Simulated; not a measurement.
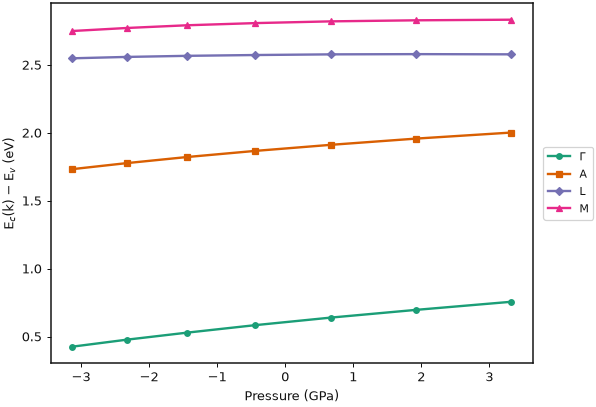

Lowest conduction level at each named k point, counted from the valence-band top at Γ.

System: ZnCdSeS, space group P3m1, 4 atoms in the cell. The cell is scaled at fixed shape and fractional positions. At 24.94 Å³/atom, a = 4.108 Å, c = 6.828 Å (hexagonal axes). Level of theory: PBE, built-in PAW, no spin polarisation, no spin-orbit coupling, 8×8×4 k mesh, 420 eV cutoff.

How does each level move from −3.1 GPa to 3.3 GPa?

Γ rises by 0.33 eV, A rises by 0.27 eV, L rises by 0.03 eV and M rises by 0.08 eV.

What are the pressure coefficients?

Straight lines through the points have slopes of +51 at Γ, +42 at A, +4 at L and +13 at M (meV per GPa).

Which of these conduction levels is lowest, and does that change?

The lowest is the one at Γ, over the whole range, so among these points the gap stays direct.

The values:
| pressure | Γ (eV) | A (eV) | L (eV) | M (eV) | volume (Å³/atom) |
| --- | --- | --- | --- | --- | --- |
| −3.1 GPa | 0.43 | 1.73 | 2.55 | 2.75 | 26.44 |
| −2.3 GPa | 0.48 | 1.78 | 2.56 | 2.77 | 25.94 |
| −1.4 GPa | 0.53 | 1.82 | 2.57 | 2.79 | 25.44 |
| −0.4 GPa | 0.58 | 1.87 | 2.57 | 2.81 | 24.94 |
| 0.7 GPa | 0.64 | 1.91 | 2.58 | 2.82 | 24.44 |
| 1.9 GPa | 0.70 | 1.96 | 2.58 | 2.83 | 23.94 |
| 3.3 GPa | 0.76 | 2.00 | 2.58 | 2.83 | 23.44 |

Spin-orbit coupling is left out, which matters for Se. LDA, GGA and most meta-GGA functionals understate gaps. The cell comes from a database of computed structures, and whether it is the stable form of this composition wasn't checked. The mesh misses K and H, where a smaller gap can lie.

Run times: 7 timed runs behind this (PBE single point; inputs of 4 atoms) took 4.9 to 6.8 s of wall time each (median 5.5 s), on 2 threads of Arm Neoverse V1. Launch command: `dft run input.yaml --threads 2 --pin off --max-ram 5120MiB --backend cpu --events-out ev --progress --plain --runs-dir out`. The hosts were shared, so the times are rough. The program was a development build.
